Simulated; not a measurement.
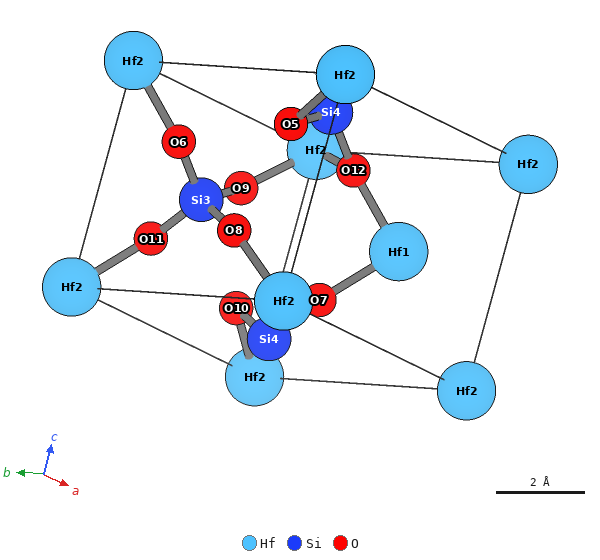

**Figure 1.** The structure as given in the input (ball-and-stick view of the cell of the calculation, seen at an oblique angle; atoms are numbered from 1 in the order of the input).

# HfSiO4: a changed input and its effect

System: HfSiO4 (I4₁/amd, 12 atoms in the cell).
Method of the first run: DFT, PBE, plane-wave PAW, default files, scalar-relativistic, frozen cores, no spin polarisation.

The structure derives from an entry of the Crystallography Open Database. Text and figures count atoms from 1; the logs count them from 0 in places.

**Input, the first run**
```yaml
crystal:
  lattice:
    - [-3.28625, 3.28625, 2.9816]
    - [3.28625, -3.28625, 2.9816]
    - [3.28625, 3.28625, -2.9816]
  atoms:
    - { symbol: Hf, position: [0.75, 0.25, 0.5] }
    - { symbol: Hf, position: [0.0, 0.0, 0.0] }
    - { symbol: Si, position: [0.25, 0.75, 0.5] }
    - { symbol: Si, position: [0.5, 0.5, 0.0] }
    - { symbol: O, position: [0.1353, 0.3198, 0.8155] }
    - { symbol: O, position: [0.0698, 0.7543, 0.6845] }
    - { symbol: O, position: [0.5043, 0.3198, 0.1845] }
    - { symbol: O, position: [0.0698, 0.3853, 0.3155] }
    - { symbol: O, position: [0.6147, 0.9302, 0.6845] }
    - { symbol: O, position: [0.6802, 0.8647, 0.1845] }
    - { symbol: O, position: [0.2457, 0.9302, 0.3155] }
    - { symbol: O, position: [0.6802, 0.4957, 0.8155] }
kpoints:
  mp_grid: { grid: [5, 5, 5] }
scf:
  occupations: { method: fermi_dirac, width: 0.02 }
hamiltonian:
  xc: pbe
  pseudopotentials: { kind: paw, frozen_core: stored }
output:
  forces: true
  stress: true
  populations: true
  efg: { quadrupole_moments_barn: { Hf: 3.365, O: -0.02558 } }
  write_density: true
  write_potential: true
  elf: true
  volumetric_format: npy
relax:
  f_tol: 0.02
  max_steps: 60
```

Launched with:
```bash
dft run input.yaml --threads 1 --pin off --max-ram 3072MiB --backend cpu --events-out ev --progress --plain --runs-dir out
```

Hardware: 1 thread of AMD EPYC (Zen 5), 64 GiB of memory available, shared host.

**Output, shortened to warnings, some set-up lines, iterations and results (the first run)**
```
Warning: output.stress: scf.convergence.dr2_threshold = 1e-7 eV (the SCF's general default) is looser than the 1.2e-9 eV advised for a printed stress (1e-10 eV for each atom of the cell: 12). What an SCF threshold leaves in a stress goes as its square root, and in the free energy as the threshold itself, and one threshold admits the most on a small cell: of the crystals measured, under no hybrid …
Basis set: ecut = 420 eV, 2513 PW (Γ), exchange–correlation on 80×80×80 points (8 copies of the dense FFT grid, shifted against one another)
Symmetry: 16 space group operations
k-points: 18 of 125
Initial density: superposition of atomic densities (neutral atoms: chi_scale 0, normalization atom), corrected by the library's trained network
[...]
SCF iter   1: F=—  HF=-37271.652623 eV  |F-HF|=—  |Δ(HF+E_count)|=         —  Δρ=1.99e-3  dr2=3.54e-3  ethr=1.77e-3  ⟨swp⟩=6.2  Hψ=4742  notcnv=0  defer=1
SCF iter   2: F=—  HF=-37271.654332 eV  |F-HF|=—  |Δ(HF+E_count)|=   1.71e-3  Δρ=1.12e-3  dr2=8.46e-4  ethr=3.27e-6  ⟨swp⟩=2.0  Hψ=2443  notcnv=0  defer=75
SCF iter   3: F=—  HF=-37271.655074 eV  |F-HF|=—  |Δ(HF+E_count)|=   7.42e-4  Δρ=2.97e-4  dr2=1.37e-4  ethr=7.83e-7  ⟨swp⟩=2.0  Hψ=2058  notcnv=0  defer=75
SCF iter   4: F=—  HF=-37271.655096 eV  |F-HF|=—  |Δ(HF+E_count)|=   2.23e-5  Δρ=1.23e-4  dr2=2.41e-5  ethr=1.27e-7  ⟨swp⟩=2.0  Hψ=2082  notcnv=0  defer=75
SCF iter   5: F=-37271.655094 eV  HF=-37271.655098 eV  |F-HF|=4.35e-6  |Δ(HF+E_count)|=   1.68e-6  Δρ=5.74e-5  dr2=6.69e-6  ethr=2.23e-8  ⟨swp⟩=2.7  Hψ=2042  notcnv=0  …
[... 15 lines ...]
SCF iter   1: F=—  HF=-37271.663102 eV  |F-HF|=—  |Δ(HF+E_count)|=         —  Δρ=2.23e-5  dr2=6.34e-7  ethr=5.85e-10  ⟨swp⟩=1.0  Hψ=2880  notcnv=0  defer=76
SCF iter   2: F=—  HF=-37271.663101 eV  |F-HF|=—  |Δ(HF+E_count)|=   1.61e-6  Δρ=1.22e-5  dr2=2.23e-7  ethr=5.85e-10  ⟨swp⟩=2.2  Hψ=1778  notcnv=0  defer=76
SCF iter   3: F=-37271.663101 eV  HF=-37271.663101 eV  |F-HF|=3.52e-8  |Δ(HF+E_count)|=   9.00e-9  Δρ=6.52e-6  dr2=7.24e-8  ethr=9.26e-11  ⟨swp⟩=8.4  Hψ=7827  notcnv=0
SCF 4 converged in 3 iterations: F = -37271.663101 eV  dr2 = 7.24e-8
relax step   4: F+E_penalty+E_count = -37271.66310059 eV  Δ(F+E_penalty+E_count) = -2.048e-7 eV  max|allowed force component| = 5.180e-4 eV/Å  Δτ_max = 0.0000 Å  (3 SCF …
NSCF: frozen V_eff on 18 k-points
the band table was solved once a step of the walk had ended and its energy, with any forces and stress, was formed, with the checks that follow a solve (5389 applications of the Hamiltonian). They found nothing against the state; the energy, forces and stress were not computed again …
SCF converged after 3 iterations
Free energy (F): -37271.663101 eV
Harris-Foulkes:  -37271.663101 eV  (|F-HF|=3.52e-8)
Internal energy: -37271.663101 eV  (E = F + TS)
E sigma→0 (E₀):  -37271.663101 eV
Fermi energy:    12.806947 eV
--- Per-component energies (eV) ---
  E_band       = -203.050367
  E_kinetic    = 2351.142447
  E_local      = -15958.137711  (includes V_loc(G=0)·N_el)
  E_nonlocal   = -2052.423278
  E_hartree    = 7142.936580
  E_xc         = -1305.720965
  E_vxc        = -1386.070933  (∫ρ·V_xc dr)
  E_paw        = -16148.306501  (= ΣΔE_a)
  E_vpaw       = 2556.518224  (= ΣTr[D̂ρ^β])
  E_aug_tail   = 0.020006  (compensation charges beyond the density's cutoff)
  E_ewald      = -11301.173680
  E_smearing   = -0.000000  (= −TS)
  E_closure    = 0.000000  (closes the sum)
  Σ components = -37271.663101   (vs F -37271.663101, Δ=0.00e0)
--- Forces (eV/Å), atoms counted from 1 ---
  atom   1  Hf     0.00000000    -0.00000000     0.00000000
  atom   2  Hf    -0.00000000     0.00000000    -0.00000000
  atom   3  Si    -0.00000000     0.00000000    -0.00000000
  atom   4  Si     0.00000000     0.00000000     0.00000000
  atom   5  O     -0.00000000    -0.00035359    -0.00051797
  atom   6  O      0.00035359    -0.00000000    -0.00051797
  atom   7  O     -0.00000000     0.00035359    -0.00051797
  atom   8  O     -0.00035359     0.00000000    -0.00051797
  atom   9  O      0.00000000     0.00035359     0.00051797
  atom  10  O      0.00035359    -0.00000000     0.00051797
  atom  11  O      0.00000000    -0.00035359     0.00051797
  atom  12  O     -0.00035359     0.00000000     0.00051797
  max |Σ_I F_I| component: 7.37e-18 eV/Å
--- Stress (GPa, compression-positive) ---
        6.771189       0.000000       0.000000
        0.000000       6.771189       0.000000
        0.000000      -0.000000       7.445256
  P = ⅓ Tr σ = 6.9959 GPa (69.959 kbar)
--- PAW observables at the nuclei: V_zz in 10²¹ V/m², potentials from the cell's mean, atoms counted from 1 ---
  atom   1  Hf V_zz =   +13.766765   η = 0.0000   by run symmetry: allowed   C_q = +1120.1374 MHz
            electrostatic potential = -14175.712624 V   contact ρ = none
  atom   2  Hf V_zz =   +13.766765   η = 0.0000   by run symmetry: allowed   C_q = +1120.1374 MHz
            electrostatic potential = -14175.712624 V   contact ρ = none
[...]
```

For the second run the input was changed thus:
```diff
-  mp_grid: { grid: [5, 5, 5] }
+  mp_grid: { grid: [7, 7, 7] }
-  write_density: true
-  write_potential: true
-  elf: true
-  volumetric_format: npy
```

What does this change do to the results?

The free energy of the second run is 0.01 meV per atom lower, which measures how much it depends on this numerical setting. The number of SCF iterations is the same. The irreducible k-points go from 18 to 40.

**Output, shortened to warnings, some set-up lines, iterations and results (the second run)**
```
Warning: output.stress: scf.convergence.dr2_threshold = 1e-7 eV (the SCF's general default) is looser than the 1.2e-9 eV advised for a printed stress (1e-10 eV for each atom of the cell: 12). What an SCF threshold leaves in a stress goes as its square root, and in the free energy as the threshold itself, and one threshold admits the most on a small cell: of the crystals measured, under no hybrid …
Basis set: ecut = 420 eV, 2513 PW (Γ), exchange–correlation on 80×80×80 points (8 copies of the dense FFT grid, shifted against one another)
Symmetry: 16 space group operations
k-points: 40 of 343
Initial density: superposition of atomic densities (neutral atoms: chi_scale 0, normalization atom), corrected by the library's trained network
[...]
SCF iter   1: F=—  HF=-37271.652920 eV  |F-HF|=—  |Δ(HF+E_count)|=         —  Δρ=1.99e-3  dr2=3.54e-3  ethr=1.77e-3  ⟨swp⟩=6.2  Hψ=10479  notcnv=0  defer=7
SCF iter   2: F=—  HF=-37271.654463 eV  |F-HF|=—  |Δ(HF+E_count)|=   1.54e-3  Δρ=1.12e-3  dr2=8.43e-4  ethr=3.27e-6  ⟨swp⟩=2.0  Hψ=5439  notcnv=0  defer=158
SCF iter   3: F=—  HF=-37271.655206 eV  |F-HF|=—  |Δ(HF+E_count)|=   7.43e-4  Δρ=2.95e-4  dr2=1.36e-4  ethr=7.80e-7  ⟨swp⟩=2.0  Hψ=4563  notcnv=0  defer=158
SCF iter   4: F=—  HF=-37271.655228 eV  |F-HF|=—  |Δ(HF+E_count)|=   2.20e-5  Δρ=1.23e-4  dr2=2.40e-5  ethr=1.26e-7  ⟨swp⟩=2.0  Hψ=4630  notcnv=0  defer=158
SCF iter   5: F=-37271.655225 eV  HF=-37271.655229 eV  |F-HF|=4.24e-6  |Δ(HF+E_count)|=   1.40e-6  Δρ=5.81e-5  dr2=6.82e-6  ethr=2.22e-8  ⟨swp⟩=2.3  Hψ=4005  notcnv=0  …
[... 15 lines ...]
SCF iter   1: F=—  HF=-37271.663233 eV  |F-HF|=—  |Δ(HF+E_count)|=         —  Δρ=2.23e-5  dr2=6.31e-7  ethr=5.82e-10  ⟨swp⟩=1.0  Hψ=6400  notcnv=0  defer=167
SCF iter   2: F=—  HF=-37271.663232 eV  |F-HF|=—  |Δ(HF+E_count)|=   1.59e-6  Δρ=1.22e-5  dr2=2.22e-7  ethr=5.82e-10  ⟨swp⟩=2.2  Hψ=3945  notcnv=0  defer=167
SCF iter   3: F=-37271.663232 eV  HF=-37271.663232 eV  |F-HF|=3.53e-8  |Δ(HF+E_count)|=   8.59e-9  Δρ=6.50e-6  dr2=7.17e-8  ethr=9.26e-11  ⟨swp⟩=4.0  Hψ=9073  notcnv=0
SCF 4 converged in 3 iterations: F = -37271.663232 eV  dr2 = 7.17e-8
relax step   4: F+E_penalty+E_count = -37271.66323162 eV  Δ(F+E_penalty+E_count) = -2.027e-7 eV  max|allowed force component| = 5.155e-4 eV/Å  Δτ_max = 0.0000 Å  (3 SCF …
NSCF: frozen V_eff on 40 k-points
the band table was solved once a step of the walk had ended and its energy, with any forces and stress, was formed, with the checks that follow a solve (12046 applications of the Hamiltonian). They found nothing against the state; the energy, forces and stress were not computed again …
SCF converged after 3 iterations
Free energy (F): -37271.663232 eV
Harris-Foulkes:  -37271.663232 eV  (|F-HF|=3.53e-8)
Internal energy: -37271.663232 eV  (E = F + TS)
E sigma→0 (E₀):  -37271.663232 eV
Fermi energy:    12.804499 eV
--- Per-component energies (eV) ---
  E_band       = -203.050952
  E_kinetic    = 2351.139820
  E_local      = -15958.135012  (includes V_loc(G=0)·N_el)
  E_nonlocal   = -2052.420338
  E_hartree    = 7142.935301
  E_xc         = -1305.720241
  E_vxc        = -1386.070011  (∫ρ·V_xc dr)
  E_paw        = -16148.307772  (= ΣΔE_a)
  E_vpaw       = 2556.516362  (= ΣTr[D̂ρ^β])
  E_aug_tail   = 0.020006  (compensation charges beyond the density's cutoff)
  E_ewald      = -11301.174995
  E_smearing   = -0.000000  (= −TS)
  E_closure    = 0.000000  (closes the sum)
  Σ components = -37271.663232   (vs F -37271.663232, Δ=0.00e0)
--- Forces (eV/Å), atoms counted from 1 ---
  atom   1  Hf     0.00000000    -0.00000000    -0.00000000
  atom   2  Hf    -0.00000000    -0.00000000     0.00000000
  atom   3  Si     0.00000000    -0.00000000     0.00000000
  atom   4  Si     0.00000000    -0.00000000    -0.00000000
  atom   5  O     -0.00000000    -0.00035817    -0.00051548
  atom   6  O      0.00035817     0.00000000    -0.00051548
  atom   7  O     -0.00000000     0.00035817    -0.00051548
  atom   8  O     -0.00035817     0.00000000    -0.00051548
  atom   9  O      0.00000000     0.00035817     0.00051548
  atom  10  O      0.00035817     0.00000000     0.00051548
  atom  11  O      0.00000000    -0.00035817     0.00051548
  atom  12  O     -0.00035817    -0.00000000     0.00051548
  max |Σ_I F_I| component: 1.13e-17 eV/Å
--- Stress (GPa, compression-positive) ---
        6.772776       0.000000       0.000000
        0.000000       6.772776      -0.000000
        0.000000      -0.000000       7.446018
  P = ⅓ Tr σ = 6.9972 GPa (69.972 kbar)
--- PAW observables at the nuclei: V_zz in 10²¹ V/m², potentials from the cell's mean, atoms counted from 1 ---
  atom   1  Hf V_zz =   +13.764348   η = 0.0000   by run symmetry: allowed   C_q = +1119.9409 MHz
            electrostatic potential = -14175.712576 V   contact ρ = none
  atom   2  Hf V_zz =   +13.764348   η = 0.0000   by run symmetry: allowed   C_q = +1119.9409 MHz
            electrostatic potential = -14175.712576 V   contact ρ = none
[...]
```

**The two runs side by side**

| quantity | the first run | the second run |
| --- | --- | --- |
| outcome | converged | converged |
| free energy per atom (eV) | −3105.9719 | −3105.9719 |
| gap on the mesh (eV) | 5.48 | 5.48 |
| pressure (GPa) | 7.00 | 7.00 |
| largest force (eV/Å) | 0.001 | 0.001 |
| SCF iterations | 17 | 17 |
| irreducible k-points | 18 | 40 |

For both runs: Warnings: the field gradients leave out spin–orbit coupling; the SCF threshold is looser than advised for the printed stress. Spin–orbit coupling is left out, which matters for Hf. The cell is under a pressure of 7.0 GPa at this level, so it is not at its volume of zero pressure.

Timing: of two timed runs behind this (inputs of 12 atoms), the shorter took 8.7 s of wall time and the longer 9.2 s, on 1 to 4 threads of AMD EPYC 9R14 (Zen 4) or AMD EPYC 9R45 (Zen 5). The machines were shared, and the program was a development build.
